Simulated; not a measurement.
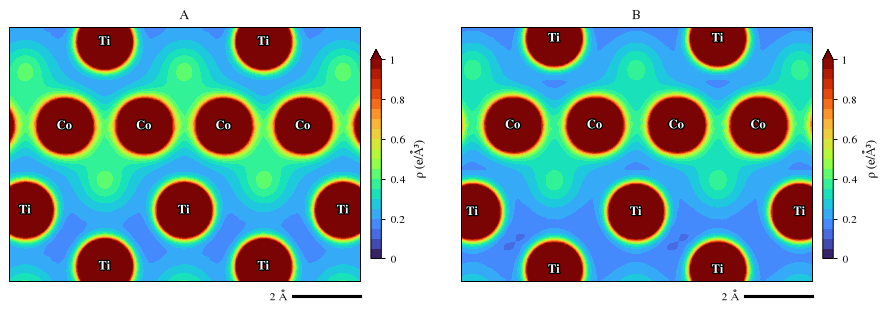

TiCo$_{2}$. The valence electron density of two cells that differ in size, on the (11̄0) plane of each (indices in the axes of the calculation cell), at one length scale and on one colour scale; one has 12.6 and the other 13.7 Å³ an atom.

Space group Fd-3m; spin-polarised.

These are results of DFT r2SCAN, scalar-relativistic, plane waves, PAW, not measurements.

The density is the valence pseudo-density of a PAW calculation; it isn't the true density close to the nuclei.

The larger cell:

```
Ti Co
1.0
     0.00000    3.45162    3.45162
     3.45162    0.00000    3.45162
     3.45162    3.45162    0.00000
Ti Co
2 4
Direct
  0.50000 0.50000 0.50000
  0.75000 0.75000 0.75000
  0.12500 0.12500 0.12500
  0.62500 0.12500 0.12500
  0.12500 0.12500 0.62500
  0.12500 0.62500 0.12500
```

The smaller cell: a = 4.740 Å, b = 4.740 Å, c = 4.740 Å, α = 60.00°, β = 60.00°, γ = 60.00°.

Which is the denser cell? Describe the effect of the change.

Panel A is the smaller cell, by 8 % in volume. From the larger cell to the smaller, the shortest Ti–Ti contact goes from 2.99 to 2.90 Å, and the density at its midpoint from 0.15 to 0.17 e/Å³; Ti–Co goes from 2.86 to 2.78 Å, and the density at its midpoint from 0.21 to 0.24 e/Å³; Co–Co goes from 2.44 to 2.37 Å; the pressure goes from −14 to −1.3 GPa; the largest moment (Co) goes from 1.7 to 1.6 μB.

Timing: of two timed runs behind this (r2SCAN single point; inputs of 6 atoms), the shorter needed 4.3 min of wall time and the longer 4.7 min, on one thread of Intel Xeon at 2.5 GHz (Skylake/Cascade Lake). Launch command: `dft run input.yaml --threads 1 --pin off --max-ram 2560MiB --backend cpu --events-out ev --progress --plain --runs-dir out`. The hosts were shared, so the times are rough. The program was a development build.
